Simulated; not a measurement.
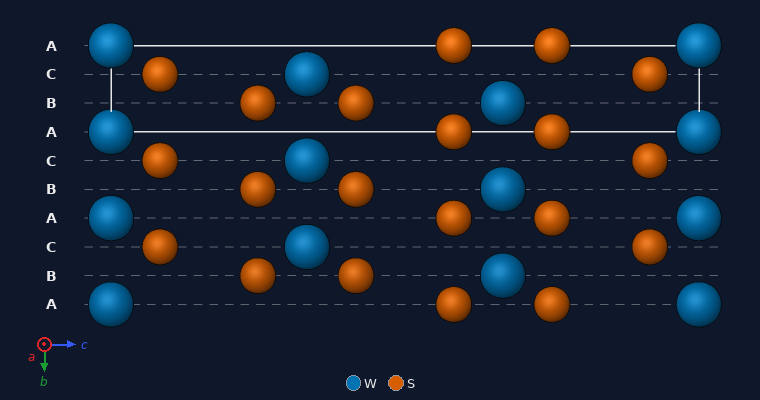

The picture looks along a close-packed row of the hexagonal mesh; c points to the right. The dashed lines mark the three columns A (0, 0), B (1/3, 2/3) and C (2/3, 1/3). The sequence starts with the first layer at or above the cell's origin.

The compound is WS2, taken as a calculation's input that goes back to an entry of the Crystallography Open Database (an earlier step may have relaxed or displaced it).

Q: Give the sequence of layers in one repeat, with element and column.

A: W(A) – S(C) – S(B) – W(C) – S(B) – S(A) – W(B) – S(A) – S(C) (nine layers in 18.71 Å).

Q: How are the S layers alone stacked?

A: S layers alone: CBBAAC, a sequence in which some neighbouring layers lie directly above each other.

Q: Which positions between or in the S layers do the other atoms fill?

A: W: three trigonal-prismatic sites in each hexagonal cell. Three of the six gaps between S layers are empty, 3.11 Å wide.

Q: What short polytype symbol fits?

A: Polytype symbol 3R, the symbol of a layered MX2 polytype (number of slabs in the repeat and lattice).

Heights of the layers:

```
layer  atoms (column)  height (Å)  to next (Å)
    1            W(A)        0.00         1.55
    2            S(C)        1.55         3.11
    3            S(B)        4.66         1.56
    4            W(C)        6.23         1.56
    5            S(B)        7.79         3.11
    6            S(A)       10.90         1.56
    7            W(B)       12.46         1.56
    8            S(A)       14.02         3.11
    9            S(C)       17.14         1.57
```

Timing: the run behind this (3 atoms in its input) needed 40 s of wall time on one NVIDIA H100 GPU, with 2 threads of AMD EPYC 7R13 (Zen 3). The host was shared with other jobs. The program was a development build.
